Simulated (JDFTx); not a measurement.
Geometry relaxation, with input and output: TiSi (part 2 of 2)

The same run, continued: TiSi (Cmmm, 2 atoms in the cell); Kohn-Sham DFT of a periodic cell, r2SCAN, SG15-PBE-1.2, no spin polarisation (JDFTx 1.7.0 (patched build)); cutoff 1088.45 eV, 3×3×2 k-mesh, fermi-dirac of 0.05 eV. The structure derives from a Materials Project entry. The settings are looser than a standard set-up, so the numbers are not reference values.

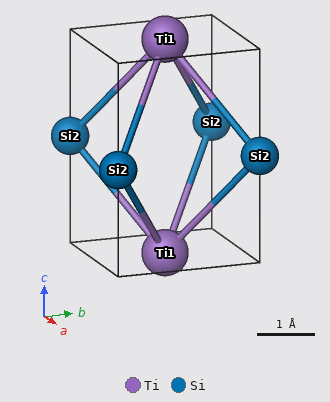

Fig. 1: The geometry at step 3 of the log (ball-and-stick view of the cell of the calculation, seen slightly off an axis; atoms are numbered from 1 in the order of the input).

## Output, continued
```
-------- Electronic minimization -----------
Will mix electronic and kinetic density at each iteration.
	FillingsUpdate:  mu: +0.522932328  nElectrons: 16.000000
	FillingsUpdate:  mu: +0.515902600  nElectrons: 16.000000
SCF: Cycle:  0   F: -61.692917472432889   dF: -1.169e-04   |Residual|: 9.467e-02   |deigs|: 4.712e-05
	FillingsUpdate:  mu: +0.519149966  nElectrons: 16.000000
SCF: Cycle:  1   F: -61.693266926507818   dF: -3.495e-04   |Residual|: 1.937e-02   |deigs|: 4.837e-03
	FillingsUpdate:  mu: +0.518773673  nElectrons: 16.000000
[... 6 further cycles ...]
SCF: Cycle:  8   F: -61.693293448087765   dF: -9.180e-10   |Residual|: 1.239e-05   |deigs|: 2.381e-06
	FillingsUpdate:  mu: +0.518839118  nElectrons: 16.000000
SCF: Cycle:  9   F: -61.693293448351461   dF: -2.637e-10   |Residual|: 1.701e-05   |deigs|: 6.755e-07
SCF: Converged (|Delta E|<1.000000e-09 for 2 iters).

Setting wave functions to eigenvectors of Hamiltonian
# Lattice vectors:
R =
[      3.45323      3.45323            0  ]
[     -3.77311      3.77311            0  ]
[            0            0      7.28595  ]
unit cell volume = 189.863

# Strain tensor in Cartesian coordinates:
[   0.00616161            0            0  ]
[            0    -0.057129            0  ]
[            0            0    0.0135712  ]

# Stress tensor in Cartesian coordinates [Eh/a0^3]:
[  1.02419e-05            0            0  ]
[            0  6.15266e-06            0  ]
[            0            0  1.89591e-05  ]

# Ionic positions in cartesian coordinates:
ion Ti   3.453226133713301   0.000000000000000   0.000000000000000 1
ion Si   0.000000000000000   0.000000000000000   3.642974298985144 1

# Forces in Cartesian coordinates:
force Ti   0.000000000000000   0.000000000000000   0.000000000000000 1
force Si   0.000000000000000   0.000000000000000   0.000000000000000 1

# Energy components:
   Eewald =      -45.4690868537086601
       EH =       14.3008268670640923
     Eloc =      -40.9947211423608380
      Enl =       -4.6333778193150064
      Exc =       -8.4772340653479841
       KE =       23.5806289477874529
-------------------------------------
     Etot =      -61.6929640658809362
       TS =        0.0003293824705236
-------------------------------------
        F =      -61.6932934483514614

LatticeMinimize: Iter:   3  F: -61.693293448351461  |grad|_K:  7.307e-04  alpha:  1.000e+00  linmin:  7.648e-01

-------- Electronic minimization -----------
Will mix electronic and kinetic density at each iteration.
	FillingsUpdate:  mu: +0.518839118  nElectrons: 16.000000
	FillingsUpdate:  mu: +0.521020758  nElectrons: 16.000000
SCF: Cycle:  0   F: -61.693260503012269   dF: -1.733e-05   |Residual|: 2.899e-02   |deigs|: 5.211e-06
	FillingsUpdate:  mu: +0.520038224  nElectrons: 16.000000
SCF: Cycle:  1   F: -61.693294578997886   dF: -3.408e-05   |Residual|: 7.312e-03   |deigs|: 1.494e-03
	FillingsUpdate:  mu: +0.520100900  nElectrons: 16.000000
[... 6 further cycles ...]
SCF: Cycle:  8   F: -61.693296416788840   dF: -3.147e-10   |Residual|: 2.917e-05   |deigs|: 2.022e-06
	FillingsUpdate:  mu: +0.520126948  nElectrons: 16.000000
SCF: Cycle:  9   F: -61.693296416855297   dF: -6.646e-11   |Residual|: 1.448e-05   |deigs|: 7.089e-07
SCF: Converged (|Delta E|<1.000000e-09 for 2 iters).

Setting wave functions to eigenvectors of Hamiltonian
# Lattice vectors:
R =
[      3.45097      3.45097            0  ]
[     -3.77167      3.77167            0  ]
[            0            0      7.27692  ]
unit cell volume = 189.432

# Strain tensor in Cartesian coordinates:
[    0.0055046            0            0  ]
[            0   -0.0574895            0  ]
[            0            0    0.0123148  ]

# Stress tensor in Cartesian coordinates [Eh/a0^3]:
[ -9.88749e-07            0            0  ]
[            0  -5.8021e-07            0  ]
[            0            0  -4.1063e-07  ]

# Ionic positions in cartesian coordinates:
ion Ti   3.450971237748381   0.000000000000000   0.000000000000000 1
ion Si   0.000000000000000   0.000000000000000   3.638458720434648 1

# Forces in Cartesian coordinates:
force Ti   0.000000000000000   0.000000000000000   0.000000000000000 1
force Si   0.000000000000000   0.000000000000000   0.000000000000000 1

# Energy components:
   Eewald =      -45.5066874723865240
       EH =       14.2853493703576166
     Eloc =      -40.9449934885613800
      Enl =       -4.6330689355506687
      Exc =       -8.4790577124374114
       KE =       23.5854911779478158
-------------------------------------
     Etot =      -61.6929670606305507
       TS =        0.0003293562247434
-------------------------------------
        F =      -61.6932964168552971

LatticeMinimize: Iter:   4  F: -61.693296416855297  |grad|_K:  3.961e-05  alpha:  1.000e+00  linmin:  7.784e-01

-------- Electronic minimization -----------
Will mix electronic and kinetic density at each iteration.
	FillingsUpdate:  mu: +0.520126948  nElectrons: 16.000000
	FillingsUpdate:  mu: +0.520016475  nElectrons: 16.000000
SCF: Cycle:  0   F: -61.693296342880117   dF: -4.254e-08   |Residual|: 1.339e-03   |deigs|: 6.142e-08
	FillingsUpdate:  mu: +0.520063826  nElectrons: 16.000000
SCF: Cycle:  1   F: -61.693296424625785   dF: -8.175e-08   |Residual|: 3.904e-04   |deigs|: 6.982e-05
	FillingsUpdate:  mu: +0.520063036  nElectrons: 16.000000
SCF: Cycle:  2   F: -61.693296428451362   dF: -3.826e-09   |Residual|: 1.374e-04   |deigs|: 5.223e-06
	FillingsUpdate:  mu: +0.520062779  nElectrons: 16.000000
SCF: Cycle:  3   F: -61.693296428860407   dF: -4.090e-10   |Residual|: 3.261e-05   |deigs|: 1.932e-06
	FillingsUpdate:  mu: +0.520062574  nElectrons: 16.000000
SCF: Cycle:  4   F: -61.693296428941444   dF: -8.104e-11   |Residual|: 1.782e-05   |deigs|: 1.039e-06
SCF: Converged (|Delta E|<1.000000e-09 for 2 iters).

Setting wave functions to eigenvectors of Hamiltonian
# Lattice vectors:
R =
[      3.45118      3.45118            0  ]
[      -3.7718       3.7718            0  ]
[            0            0      7.27709  ]
unit cell volume = 189.454

# Strain tensor in Cartesian coordinates:
[   0.00556403            0            0  ]
[            0   -0.0574577            0  ]
[            0            0    0.0123383  ]

# Stress tensor in Cartesian coordinates [Eh/a0^3]:
[ -4.07169e-07            0            0  ]
[            0 -2.65328e-07            0  ]
[            0            0 -5.46422e-09  ]

# Ionic positions in cartesian coordinates:
ion Ti   3.451175195298269   0.000000000000000   0.000000000000000 1
ion Si   0.000000000000000   0.000000000000000   3.638542866760809 1

# Forces in Cartesian coordinates:
force Ti   0.000000000000000   0.000000000000000   0.000000000000000 1
force Si   0.000000000000000   0.000000000000000   0.000000000000000 1

# Energy components:
   Eewald =      -45.5050242425800562
       EH =       14.2858693950759275
     Eloc =      -40.9470114565591885
      Enl =       -4.6330683171489433
      Exc =       -8.4789623020381999
       KE =       23.5852298646680119
-------------------------------------
     Etot =      -61.6929670585824539
       TS =        0.0003293703589898
-------------------------------------
        F =      -61.6932964289414443

LatticeMinimize: Iter:   5  F: -61.693296428941444  |grad|_K:  1.581e-05  alpha:  1.000e+00  linmin: -9.488e-01

-------- Electronic minimization -----------
Will mix electronic and kinetic density at each iteration.
	FillingsUpdate:  mu: +0.520062574  nElectrons: 16.000000
	FillingsUpdate:  mu: +0.520008481  nElectrons: 16.000000
SCF: Cycle:  0   F: -61.693296411927903   dF: -2.487e-08   |Residual|: 5.857e-04   |deigs|: 6.494e-08
	FillingsUpdate:  mu: +0.520029794  nElectrons: 16.000000
SCF: Cycle:  1   F: -61.693296429108422   dF: -1.718e-08   |Residual|: 2.091e-04   |deigs|: 3.037e-05
	FillingsUpdate:  mu: +0.520031693  nElectrons: 16.000000
SCF: Cycle:  2   F: -61.693296430041556   dF: -9.331e-10   |Residual|: 6.158e-05   |deigs|: 4.765e-06
	FillingsUpdate:  mu: +0.520031718  nElectrons: 16.000000
SCF: Cycle:  3   F: -61.693296430154007   dF: -1.125e-10   |Residual|: 1.697e-05   |deigs|: 9.933e-07
SCF: Converged (|Delta E|<1.000000e-09 for 2 iters).

Setting wave functions to eigenvectors of Hamiltonian
# Lattice vectors:
R =
[       3.4513       3.4513            0  ]
[     -3.77188      3.77188            0  ]
[            0            0      7.27708  ]
unit cell volume = 189.464

# Strain tensor in Cartesian coordinates:
[   0.00559898            0            0  ]
[            0   -0.0574374            0  ]
[            0            0     0.012337  ]

# Stress tensor in Cartesian coordinates [Eh/a0^3]:
[  8.23537e-08            0            0  ]
[            0  7.78979e-08            0  ]
[            0            0  1.15945e-07  ]

# Ionic positions in cartesian coordinates:
ion Ti   3.451295141757541   0.000000000000000   0.000000000000000 1
ion Si   0.000000000000000   0.000000000000000   3.638538370578803 1

# Forces in Cartesian coordinates:
force Ti   0.000000000000000   0.000000000000000   0.000000000000000 1
force Si   0.000000000000000   0.000000000000000   0.000000000000000 1

# Energy components:
   Eewald =      -45.5043121972650511
       EH =       14.2860503261892049
     Eloc =      -40.9478216403084119
      Enl =       -4.6330666380771941
      Exc =       -8.4789165288175319
       KE =       23.5850996379264757
-------------------------------------
     Etot =      -61.6929670403525137
       TS =        0.0003293898014923
-------------------------------------
        F =      -61.6932964301540068

LatticeMinimize: Iter:   6  F: -61.693296430154007  |grad|_K:  5.276e-06  alpha:  1.000e+00  linmin:  6.629e-01
LatticeMinimize: Converged (|Delta F|<1.000000e-06 for 2 iters).

Dumping 'run.eigStats' ...
	eMin: -1.671934 at state 0 ( [ +0.000000 +0.000000 +0.000000 ] spin 0 )
	HOMO: +0.519882 at state 6 ( [ +0.333333 -0.333333 +0.000000 ] spin 0 )
	mu  : +0.520032
	LUMO: +0.536358 at state 1 ( [ +0.000000 +0.000000 +0.500000 ] spin 0 )
	eMax: +0.863674 at state 3 ( [ +0.000000 +0.333333 +0.500000 ] spin 0 )
	HOMO-LUMO gap: +0.016476
	Optical gap  : +0.034562 at state 6 ( [ +0.333333 -0.333333 +0.000000 ] spin 0 )
Done!
```

## Trajectory as extended XYZ (Å, eV, eV/Å), 7 frames, from step=0 to step=6
```
2
Lattice="1.8162 -2.1176 0.0000 1.8162 2.1176 0.0000 0.0000 0.0000 3.8039" Properties=species:S:1:pos:R:3:forces:R:3 step=0 energy=-1678.66500
Ti    1.8162    0.0000    0.0000    0.0000   0.0000   0.0000
Si    0.0000    0.0000    1.9020    0.0000   0.0000   0.0000
2
Lattice="1.8170 -2.0966 0.0000 1.8170 2.0966 0.0000 0.0000 0.0000 3.8116" Properties=species:S:1:pos:R:3:forces:R:3 step=1 energy=-1678.69419
Ti    1.8170    0.0000    0.0000    0.0000   0.0000   0.0000
Si    0.0000    0.0000    1.9058    0.0000   0.0000   0.0000
2
Lattice="1.8213 -1.9914 0.0000 1.8213 1.9914 0.0000 0.0000 0.0000 3.8503" Properties=species:S:1:pos:R:3:forces:R:3 step=2 energy=-1678.75970
Ti    1.8213    0.0000    0.0000    0.0000   0.0000   0.0000
Si    0.0000    0.0000    1.9251    0.0000   0.0000   0.0000
2
Lattice="1.8274 -1.9966 0.0000 1.8274 1.9966 0.0000 0.0000 0.0000 3.8556" Properties=species:S:1:pos:R:3:forces:R:3 step=3 energy=-1678.76004
Ti    1.8274    0.0000    0.0000    0.0000   0.0000   0.0000
Si    0.0000    0.0000    1.9278    0.0000   0.0000   0.0000
2
Lattice="1.8262 -1.9959 0.0000 1.8262 1.9959 0.0000 0.0000 0.0000 3.8508" Properties=species:S:1:pos:R:3:forces:R:3 step=4 energy=-1678.76012
Ti    1.8262    0.0000    0.0000    0.0000   0.0000   0.0000
Si    0.0000    0.0000    1.9254    0.0000   0.0000   0.0000
2
Lattice="1.8263 -1.9960 0.0000 1.8263 1.9960 0.0000 0.0000 0.0000 3.8509" Properties=species:S:1:pos:R:3:forces:R:3 step=5 energy=-1678.76012
Ti    1.8263    0.0000    0.0000    0.0000   0.0000   0.0000
Si    0.0000    0.0000    1.9254    0.0000   0.0000   0.0000
2
Lattice="1.8263 -1.9960 0.0000 1.8263 1.9960 0.0000 0.0000 0.0000 3.8509" Properties=species:S:1:pos:R:3:forces:R:3 step=6 energy=-1678.76012
Ti    1.8263    0.0000    0.0000    0.0000   0.0000   0.0000
Si    0.0000    0.0000    1.9254    0.0000   0.0000   0.0000
```

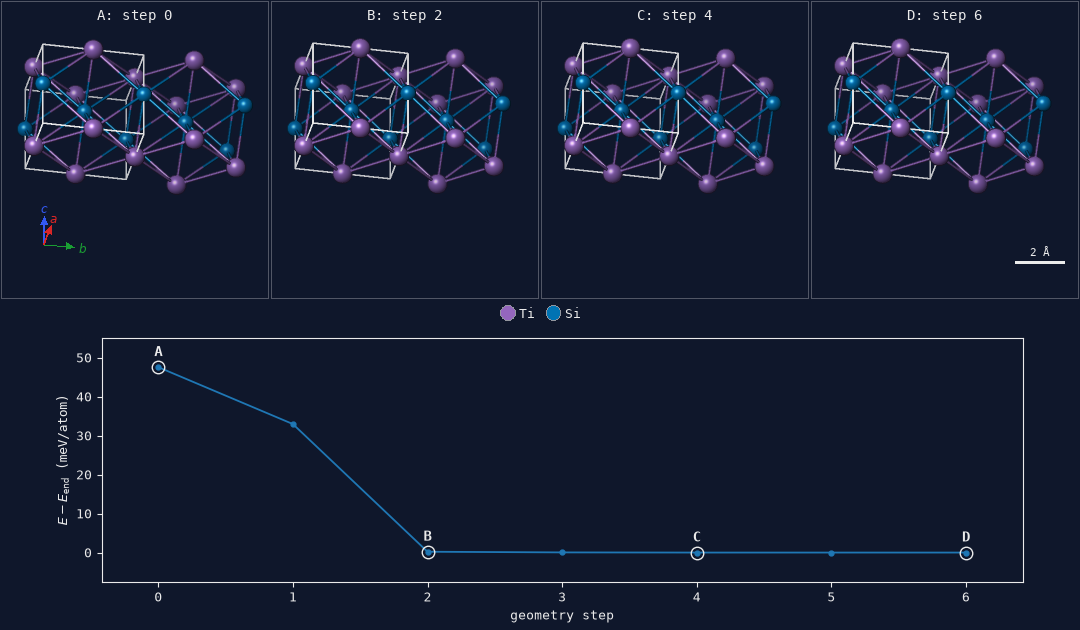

Fig. 2: Frames of the relaxation (ball-and-stick view of the cell 2 times as large as that of the calculation, set on its symmetry axes, repeated 1 × 2 × 1, seen at an oblique angle) above the curves, on which the letters mark them (steps are counted from 0).

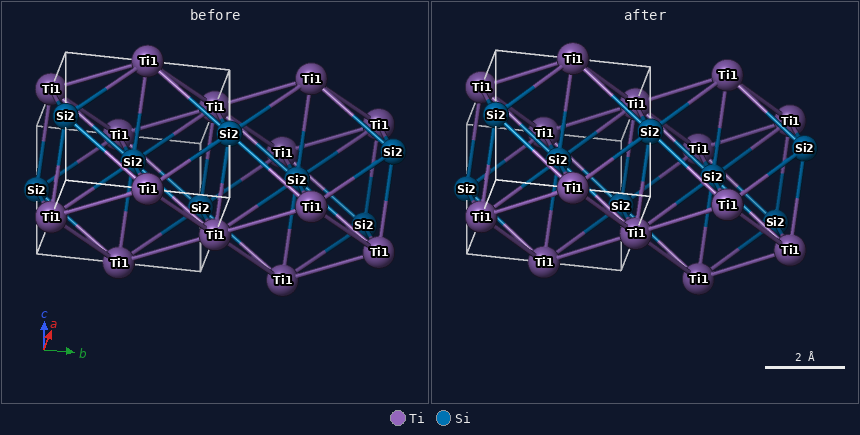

Fig. 3: Before (left) and after (right) the relaxation, at one scale (ball-and-stick view of the cell 2 times as large as that of the calculation, set on its symmetry axes, repeated 1 × 2 × 1, seen at an oblique angle). After 6 geometry steps the energy has fallen by 47.6 meV per atom. All forces vanish by symmetry, so only the cell relaxes. No atom moves by more than 0.005 Å relative to the cell. Cell: a 3.632 → 3.653 Å (+0.6 %), b 4.235 → 3.992 Å (−5.7 %), c 3.804 → 3.851 Å (+1.2 %). Volume −4.0 %. Among the contacts that change: Ti1–Ti1 2.790 → 2.705 Å, Ti1–Si2 2.846 → 2.773 Å. The space group stays Cmmm (No. 65). (Atoms are counted from 1 in the order of the input.)

The run was set up as follows.

## Input
```
lattice \
    3.4320790136     3.4320790136     0.0000000000 \
   -4.0017293949     4.0017293949     0.0000000000 \
    0.0000000000     0.0000000000     7.1883934562
coords-type Cartesian
ion Ti     3.4320790136     0.0000000000     0.0000000000 1
ion Si     0.0000000000     0.0000000000     3.5941967281 1

ion-species pseudo/Ti.upf
ion-species pseudo/Si.upf
elec-cutoff 40 320
elec-ex-corr mgga-x-r2scan mgga-c-r2scan
kpoint-folding 3 3 2
elec-smearing Fermi 0.0018374661
elec-n-bands 14
electronic-SCF nIterations 100 energyDiffThreshold 1e-09
electronic-minimize nIterations 30 energyDiffThreshold 1e-7
forces-output-coords Cartesian
lattice-minimize nIterations 40 energyDiffThreshold 1e-6

dump-name run.$VAR
dump End Ecomponents EigStats BandEigs Kpoints Forces Stress
```

Launched with:
```bash
jdftx -c 1 -i TiSi.in -o TiSi.out
```

## Results in brief

```tsv
quantity	value
outcome	converged
space group (tolerance 0.01 Å)	Cmmm (65)
electrons treated	16
free energy	−1678.7601 eV
Fermi energy	14.151 eV
gap on the k-point mesh	none (metallic)
pressure	0.00 GPa
final volume	28.08 Å³
largest force (length of the vector) at the end	under 0.001 eV/Å
final cell	a = 2.705 Å, b = 2.705 Å, c = 3.851 Å, α = 90.00°, β = 90.00°, γ = 95.08°
hardware	1 thread of Intel Xeon @ 2.70GHz, 189 GiB of memory available, shared host
```

## Notes

Settings noted for this run: functional set to r2SCAN. The settings depart from the standard set-up of this series, which can bear on the numbers. Points of doubt noted for this run: coarse mesh; metagga forces on grid.
